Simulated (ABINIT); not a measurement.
## Band-structure run of Bi₂TeSe₂ (part 3 of 3)

Bi₂TeSe₂ (5 atoms in the cell); Kohn-Sham DFT of a periodic cell, LDA, JTH PAW LDA v2.0, no spin polarisation (ABINIT 10.8.3); cutoff 816.34 eV, 6×6×6 k-mesh, fermi-dirac of 0.05 eV. The structure derives from an entry of the Crystallography Open Database.

Geometry of the input (Å; fractional positions):
```
2.0915  1.2075  9.7123
-2.0915  1.2075  9.7123
0.0000  -2.4151  9.7123
Bi 0.6019  0.6019  0.6019
Bi 0.3981  0.3981  0.3981
Te 0.0000  0.0000  0.0000
Se 0.7884  0.7884  0.7884
Se 0.2116  0.2116  0.2116
```

## What the program printed, continued
```
 -7.8894E-01 -7.8884E-01 -7.8877E-01 -7.8877E-01 -4.0106E-01 -3.9879E-01
 -3.8380E-01 -3.5010E-01 -3.1885E-01 -1.5425E-01 -8.9433E-02 -8.6261E-02
 -6.5755E-02 -4.0453E-02 -3.9433E-02 -2.2520E-02  4.5691E-03  2.7764E-02
  9.9148E-02  1.1393E-01  1.5289E-01  1.8199E-01  1.8562E-01  2.0480E-01
  2.2530E-01  2.5986E-01  3.6757E-01  3.9774E-01  4.1143E-01
 Non-SCF case, kpt   11 (  0.50000  0.07079 -0.07079), residuals and eigenvalues=
  2.74E-12  9.14E-12  7.65E-12  3.29E-12  5.34E-12  5.34E-12  5.58E-12  8.87E-12
  9.43E-12  4.06E-12  8.00E-12  1.66E-12  7.20E-12  9.67E-12  3.06E-12  8.22E-12
  4.98E-12  5.40E-12  3.70E-12  5.65E-12  6.14E-12  4.80E-12  6.90E-12  7.50E-12
  9.57E-12  5.27E-12  6.73E-12  2.43E-12  6.24E-12  7.82E-12  9.26E-12  7.24E-12
  5.71E-10  1.93E-07  4.72E-06
 -7.9063E-01 -7.9031E-01 -7.8981E-01 -7.8962E-01 -7.8955E-01 -7.8942E-01
 -7.8896E-01 -7.8891E-01 -7.8882E-01 -7.8879E-01 -3.9885E-01 -3.9659E-01
 -3.8021E-01 -3.5101E-01 -3.2498E-01 -1.5035E-01 -1.0120E-01 -1.0051E-01
 -6.2471E-02 -3.5014E-02 -2.5843E-02 -2.0443E-02 -1.4221E-02  1.2805E-02
  1.2667E-01  1.2852E-01  1.5324E-01  1.8141E-01  1.9317E-01  2.0790E-01
  2.2455E-01  2.6045E-01  3.4455E-01  3.7224E-01  3.8872E-01
 Non-SCF case, kpt   12 (  0.50000  0.10618 -0.10618), residuals and eigenvalues=
  9.22E-12  2.99E-12  8.89E-12  8.15E-12  6.57E-12  6.38E-12  4.24E-12  6.20E-12
  8.15E-12  6.76E-12  9.75E-12  2.16E-12  8.92E-12  8.45E-12  3.54E-12  9.94E-12
  2.66E-12  6.06E-12  6.13E-12  7.91E-12  4.53E-12  6.23E-12  4.55E-12  3.91E-12
  8.64E-12  6.13E-12  7.59E-12  8.23E-12  5.79E-12  5.64E-12  2.24E-12  8.63E-12
  4.98E-11  3.64E-09  2.60E-07
 -7.9049E-01 -7.9019E-01 -7.8993E-01 -7.8965E-01 -7.8949E-01 -7.8932E-01
 -7.8900E-01 -7.8900E-01 -7.8888E-01 -7.8882E-01 -3.9566E-01 -3.9357E-01
 -3.7426E-01 -3.5242E-01 -3.3470E-01 -1.4403E-01 -1.1262E-01 -1.1085E-01
 -5.8134E-02 -4.5068E-02 -3.4309E-02 -2.3931E-02  1.0466E-03  8.3419E-03
  1.3604E-01  1.3988E-01  1.5221E-01  1.8348E-01  2.0229E-01  2.2262E-01
  2.3188E-01  2.7070E-01  3.2070E-01  3.4210E-01  3.6575E-01
 Non-SCF case, kpt   13 (  0.50000  0.14158 -0.14158), residuals and eigenvalues=
  5.24E-12  4.27E-12  8.40E-12  5.95E-12  9.24E-12  6.57E-12  3.40E-12  5.94E-12
  6.99E-12  8.58E-12  5.73E-12  1.21E-12  5.99E-12  4.54E-12  3.77E-12  5.01E-12
  5.51E-12  7.06E-12  8.54E-12  9.64E-12  6.69E-12  6.25E-12  8.79E-12  5.63E-12
  8.06E-12  4.48E-12  6.35E-12  3.42E-12  8.89E-12  5.10E-12  4.89E-12  6.77E-12
  7.82E-12  7.93E-12  1.67E-08
 -7.9036E-01 -7.9010E-01 -7.9005E-01 -7.8975E-01 -7.8932E-01 -7.8923E-01
 -7.8912E-01 -7.8907E-01 -7.8891E-01 -7.8886E-01 -3.9236E-01 -3.9108E-01
 -3.6629E-01 -3.5357E-01 -3.4666E-01 -1.3586E-01 -1.2024E-01 -1.1678E-01
 -6.7079E-02 -4.9360E-02 -4.8110E-02 -1.9423E-02  1.3878E-02  1.7562E-02
  1.2746E-01  1.3095E-01  1.4958E-01  2.0733E-01  2.0952E-01  2.2265E-01
  2.6671E-01  2.8676E-01  3.0361E-01  3.1375E-01  3.4279E-01
 Non-SCF case, kpt   14 (  0.50000  0.17697 -0.17697), residuals and eigenvalues=
  7.82E-12  9.96E-12  3.39E-12  4.85E-12  7.33E-12  4.98E-12  5.25E-12  5.50E-12
  8.39E-12  1.82E-12  2.56E-12  7.76E-12  3.44E-12  1.86E-12  2.84E-12  7.21E-12
  5.65E-12  3.96E-12  7.46E-12  2.35E-12  3.23E-12  5.30E-12  7.66E-12  6.12E-12
  3.81E-12  4.75E-12  7.85E-12  9.89E-12  5.35E-12  8.85E-12  8.91E-12  4.20E-12
  2.09E-11  1.55E-10  4.97E-08
 -7.9032E-01 -7.9009E-01 -7.9007E-01 -7.8977E-01 -7.8924E-01 -7.8923E-01
 -7.8915E-01 -7.8909E-01 -7.8891E-01 -7.8888E-01 -3.9132E-01 -3.9072E-01
 -3.6314E-01 -3.5281E-01 -3.5193E-01 -1.2906E-01 -1.1996E-01 -1.1986E-01
 -7.8324E-02 -6.5296E-02 -3.9956E-02 -1.2279E-02  2.0501E-02  3.0192E-02
  1.1216E-01  1.2021E-01  1.4674E-01  2.0438E-01  2.2849E-01  2.2893E-01
  2.7567E-01  2.8784E-01  3.1031E-01  3.1385E-01  3.3214E-01

--- !ResultsGS
iteration_state: {dtset: 2, }
comment   : Summary of ground state results
lattice_vectors:
- [  3.9523622,   2.2818974,  18.3536500, ]
- [ -3.9523622,   2.2818974,  18.3536500, ]
- [  0.0000000,  -4.5637948,  18.3536500, ]
lattice_lengths: [  18.91255,   18.91255,   18.91255, ]
lattice_angles: [ 24.125,  24.125,  24.125, ] # degrees, (23, 13, 12)
lattice_volume:   9.9317674E+02
convergence: {deltae:  0.000E+00, res2:  0.000E+00, residm:  9.966E-12, diffor:  0.000E+00, }
etotal    :  -1.72552857E+02
entropy   :   0.00000000E+00
fermie    :   6.06142290E-02
cartesian_stress_tensor: null
pressure_GPa: null
xred      :
- [  6.0194E-01,   6.0194E-01,   6.0194E-01, Bi]
- [  3.9806E-01,   3.9806E-01,   3.9806E-01, Bi]
- [  0.0000E+00,   0.0000E+00,   0.0000E+00, Te]
- [  7.8840E-01,   7.8840E-01,   7.8840E-01, Se]
- [  2.1160E-01,   2.1160E-01,   2.1160E-01, Se]
cartesian_forces: null
force_length_stats: {min: null, max: null, mean: null, }
...

 Integrated electronic density in atomic spheres:
 ------------------------------------------------
 Atom  Sphere_radius  Integrated_density
    1        2.41231         12.11758472
    2        2.41231         12.11758472
    3        2.31107          3.22004419
    4        2.21132          3.84272630
    5        2.21132          3.84272630

================================================================================

 ----iterations are completed or convergence reached----

 Mean square residual over all n,k,spin=   63.550E-13; max=  99.659E-13
 reduced coordinates (array xred) for    5 atoms
       0.601940000000      0.601940000000      0.601940000000
       0.398060000000      0.398060000000      0.398060000000
       0.000000000000      0.000000000000      0.000000000000
       0.788400000000      0.788400000000      0.788400000000
       0.211600000000      0.211600000000      0.211600000000

 cartesian coordinates (angstrom) at end:
    1     -0.00000000000000    -0.00000000060243    17.53872577957745
    2      0.00000000000000    -0.00000000039838    11.59827421972057
    3      0.00000000000000     0.00000000000000     0.00000000000000
    4     -0.00000000000000    -0.00000000078904    22.97161079944657
    5      0.00000000000000    -0.00000000021177     6.16538919985146
 length scales= 18.912553832036 18.912553832036 18.912553832036 bohr
              = 10.008092481100 10.008092481100 10.008092481100 angstroms
 Eigenvalues (   eV  ) for nkpt=  14  k points:
 kpt#   1, nband= 35, wtk=  1.00000, kpt=  0.0000  0.0000  0.0000 (reduced coord)
 -21.49709  -21.49709  -21.49359  -21.49359  -21.48514  -21.48209  -21.47795  -21.47795
 -21.47335  -21.47335  -12.79422  -11.92124  -10.95857   -8.51574   -6.73220   -0.61856
  -0.57959   -0.41879   -0.41879   -0.07277   -0.07277    0.54244    0.54244    1.45574
   1.83361    2.41948    2.41948    3.69245    4.12914    4.12914    6.91367    7.77735
   7.77735    7.81789    8.33281
 kpt#   2, nband= 35, wtk=  1.00000, kpt=  0.0625  0.0000  0.0000 (reduced coord)
 -21.49768  -21.49630  -21.49399  -21.49280  -21.48465  -21.48174  -21.47822  -21.47798
 -21.47377  -21.47324  -12.75637  -11.89215  -10.93365   -8.52823   -6.78325   -1.02953
  -0.89262   -0.59121   -0.22381    0.03472    0.21731    0.25473    0.42496    1.12937
   2.22117    2.57708    2.73720    3.85014    3.96998    4.12299    6.87279    7.17766
   7.83663    8.34003    8.57089
 kpt#   3, nband= 35, wtk=  1.00000, kpt=  0.1250  0.0000  0.0000 (reduced coord)
 -21.49949  -21.49533  -21.49415  -21.49068  -21.48335  -21.48126  -21.47822  -21.47785
 -21.47480  -21.47289  -12.64346  -11.80651  -10.86092   -8.57028   -6.93727   -1.58155
  -1.31675   -0.88795   -0.75574    0.00040    0.32351    0.32373    0.46857    0.81319
   2.71272    2.90305    3.15301    3.60606    4.14350    4.45647    6.38772    7.07952
   8.02420    8.55171    9.02295
 kpt#   4, nband= 35, wtk=  1.00000, kpt=  0.1875  0.0000  0.0000 (reduced coord)
 -21.50253  -21.49764  -21.49140  -21.48793  -21.48347  -21.47996  -21.47758  -21.47697
 -21.47488  -21.47215  -12.45753  -11.66977  -10.74676   -8.65488   -7.19082   -2.18605
  -1.67835   -1.34090   -1.19594   -0.29664   -0.00667    0.40302    0.48942    1.03144
   2.96406    2.97997    3.13669    3.95515    4.31238    5.19458    5.85119    7.22939
   8.35986    8.74248    9.26744
 kpt#   5, nband= 35, wtk=  1.00000, kpt=  0.2500  0.0000  0.0000 (reduced coord)
 -21.50646  -21.50062  -21.48933  -21.48536  -21.48521  -21.47955  -21.47631  -21.47466
 -21.47218  -21.47073  -12.20259  -11.49260  -10.60290   -8.79986   -7.52327   -2.82395
  -1.89782   -1.76041   -1.48050   -0.59703   -0.47831    0.46354    0.51931    1.01138
   2.77129    3.14456    3.16006    4.46145    4.67467    5.40887    5.85267    7.56232
   8.45218    8.85466    9.38207
 kpt#   6, nband= 35, wtk=  1.00000, kpt=  0.3125  0.0000  0.0000 (reduced coord)
 -21.51066  -21.50377  -21.48857  -21.48703  -21.48342  -21.48107  -21.47319  -21.47122
 -21.46891  -21.46846  -11.88593  -11.29360  -10.45014   -9.01630   -7.89152   -3.40069
  -2.04512   -1.96480   -1.72023   -0.88337   -0.84814    0.28306    0.49135    0.94123
   2.61003    3.07638    3.42119    4.80919    5.08292    5.13831    6.20531    7.74089
   8.31156    9.50384    9.96788
 kpt#   7, nband= 35, wtk=  1.00000, kpt=  0.3750  0.0000  0.0000 (reduced coord)
 -21.51436  -21.50652  -21.48859  -21.48850  -21.48243  -21.48229  -21.47042  -21.46782
 -21.46604  -21.46582  -11.52151  -11.10245  -10.33320   -9.27732   -8.24038   -3.85055
  -2.20153   -1.92960   -1.90063   -1.19703   -1.03437   -0.12481    0.49881    0.95168
   2.44722    2.97848    3.75096    4.87313    5.06491    5.41537    6.27234    7.39747
   9.01323   10.29116   10.61516
 kpt#   8, nband= 35, wtk=  1.00000, kpt=  0.4375  0.0000  0.0000 (reduced coord)
 -21.51690  -21.50839  -21.48945  -21.48879  -21.48332  -21.48180  -21.46856  -21.46543
 -21.46410  -21.46376  -11.14372  -10.95832  -10.35185   -9.47163   -8.51049   -4.13560
  -2.26553   -2.01235   -1.85440   -1.37477   -1.14846   -0.49444    0.49808    0.97569
   2.32348    2.90794    4.03496    4.84453    5.01821    5.62166    6.19013    7.17671
   9.83133   10.81508   11.13664
 kpt#   9, nband= 35, wtk=  1.00000, kpt=  0.5000  0.0000  0.0000 (reduced coord)
 -21.51779  -21.50905  -21.48978  -21.48889  -21.48362  -21.48166  -21.46790  -21.46457
 -21.46341  -21.46298  -10.93477  -10.87329  -10.47618   -9.51846   -8.62007   -4.23328
  -2.27758   -2.05014   -1.82884   -1.40575   -1.18685   -0.65865    0.49696    0.98625
   2.27730    2.88271    4.15693    4.85641    4.95798    5.69041    6.13449    7.10815
  10.33690   10.95484   11.48057
 kpt#  10, nband= 35, wtk=  1.00000, kpt=  0.5000  0.0354 -0.0354 (reduced coord)
 -21.51678  -21.50808  -21.48973  -21.48895  -21.48328  -21.48221  -21.46805  -21.46531
 -21.46353  -21.46351  -10.91339  -10.85176  -10.44362   -9.52667   -8.67646   -4.19743
  -2.43360   -2.34728   -1.78929   -1.10079   -1.07304   -0.61280    0.12433    0.75549
   2.69795    3.10029    4.16029    4.95224    5.05091    5.57285    6.13082    7.07124
  10.00196   10.82308   11.19556
 kpt#  11, nband= 35, wtk=  1.00000, kpt=  0.5000  0.0708 -0.0708 (reduced coord)
 -21.51402  -21.50549  -21.49192  -21.48668  -21.48471  -21.48119  -21.46858  -21.46722
 -21.46498  -21.46397  -10.85316  -10.79175  -10.34596   -9.55159   -8.84308   -4.09119
  -2.75386   -2.73508   -1.69992   -0.95277   -0.70322   -0.55629   -0.38698    0.34845
   3.44680    3.49713    4.16980    4.93640    5.25635    5.65715    6.11028    7.08724
   9.37570   10.12918   10.57761
 kpt#  12, nband= 35, wtk=  1.00000, kpt=  0.5000  0.1062 -0.1062 (reduced coord)
 -21.51027  -21.50221  -21.49512  -21.48755  -21.48305  -21.47861  -21.46992  -21.46980
 -21.46663  -21.46485  -10.76632  -10.70961  -10.18410   -9.58982   -9.10768   -3.91933
  -3.06460   -3.01634   -1.58191   -1.22636   -0.93359   -0.65120    0.02848    0.22700
   3.70180    3.80642    4.14174    4.99273    5.50472    6.05781    6.30983    7.36611
   8.72670    9.30908    9.95270
 kpt#  13, nband= 35, wtk=  1.00000, kpt=  0.5000  0.1416 -0.1416 (reduced coord)
 -21.50667  -21.49962  -21.49833  -21.49016  -21.47857  -21.47592  -21.47292  -21.47172
 -21.46744  -21.46605  -10.67653  -10.64196   -9.96713   -9.62123   -9.43320   -3.69696
  -3.27202   -3.17768   -1.82530   -1.34317   -1.30913   -0.52852    0.37764    0.47789
   3.46833    3.56328    4.07027    5.64183    5.70120    6.05862    7.25751    7.80311
   8.26173    8.53749    9.32781
 kpt#  14, nband= 35, wtk=  1.00000, kpt=  0.5000  0.1770 -0.1770 (reduced coord)
 -21.50569  -21.49944  -21.49890  -21.49071  -21.47627  -21.47606  -21.47397  -21.47228
 -21.46733  -21.46660  -10.64831  -10.63198   -9.88141   -9.60045   -9.57653   -3.51181
  -3.26435   -3.26151   -2.13131   -1.77679   -1.08725   -0.33412    0.55786    0.82156
   3.05201    3.27122    3.99299    5.56144    6.21757    6.22942    7.50147    7.83245
   8.44393    8.54029    9.03794

== END DATASET(S) ==============================================================
================================================================================

 -outvars: echo values of variables after computation  --------
            acell      1.8912553832E+01  1.8912553832E+01  1.8912553832E+01 Bohr
           etotal1    -1.7255285651E+02
            fcart1    -4.6058901666E-18  2.2201964626E-18 -3.4286229803E-02
                       7.4149015140E-18  5.5536109898E-19  3.4286229803E-02
                       1.4045056737E-18  1.3877787808E-18  3.4694469520E-19
                      -5.8913297909E-19 -1.6487336185E-18 -1.1957157082E-02
                      -3.6243840419E-18 -2.5146027239E-18  1.1957157082E-02
            rprim      2.0898088260E-01  1.2065516880E-01  9.7044800010E-01
                      -2.0898088260E-01  1.2065516880E-01  9.7044800010E-01
                       0.0000000000E+00 -2.4131033770E-01  9.7044800010E-01
           strten1    -9.9070589190E-06 -9.9070604906E-06 -1.2639707167E-05
                       3.7269734133E-13  0.0000000000E+00  0.0000000000E+00
           xangst     -2.8044215829E-16 -6.0242719166E-10  1.7538725780E+01
                       4.2641525269E-17 -3.9838211811E-10  1.1598274220E+01
                       0.0000000000E+00  0.0000000000E+00  0.0000000000E+00
                      -7.5107603717E-17 -7.8903795102E-10  2.2971610799E+01
                       1.2858701744E-17 -2.1177121640E-10  6.1653891999E+00
             xred      6.0194000000E-01  6.0194000000E-01  6.0194000000E-01
                       3.9806000000E-01  3.9806000000E-01  3.9806000000E-01
                       0.0000000000E+00  0.0000000000E+00  0.0000000000E+00
                       7.8840000000E-01  7.8840000000E-01  7.8840000000E-01
                       2.1160000000E-01  2.1160000000E-01  2.1160000000E-01
 Calculation completed.
```

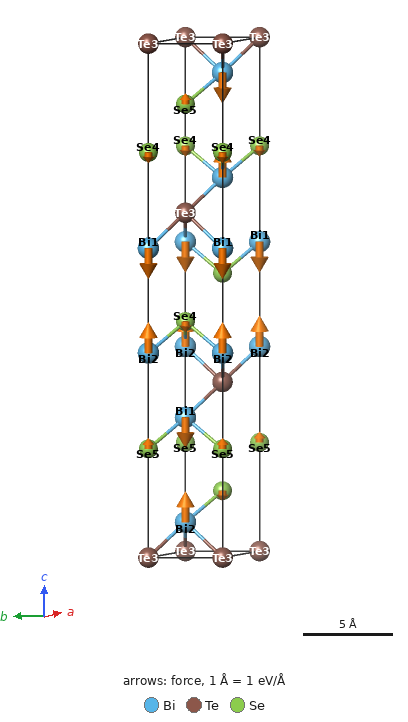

Fig. 1: Forces on the atoms as orange arrows (ball-and-stick view of the cell 3 times as large as that of the calculation, set on its symmetry axes, seen at an oblique angle; atoms are numbered from 1 in the order of the input). The largest act on Bi1, Bi2 (1.76 eV/Å); Se4, Se5 (0.61 eV/Å). The geometry is not a stationary point of this energy.

## Key numbers

| quantity | value |
| --- | --- |
| outcome | converged |
| space group (tolerance 0.01 Å) | R-3m (166) |
| electrons treated | 48 |
| free energy | −4695.4024 eV |
| Fermi energy of the self-consistent step | 1.649 eV |
| gap on the k-point mesh | 0.38 eV |
| gap on the band path | 0.38 eV |
| pressure | 0.32 GPa |
| largest force (length of the vector) | 1.763 eV/Å |
| hardware | 1 thread of AMD EPYC (Zen 3), 32 GiB of memory available, shared host |
| wall time | 29 min |
| peak memory | 0.94 GiB |

Spin–orbit coupling is left out, which matters for Bi.
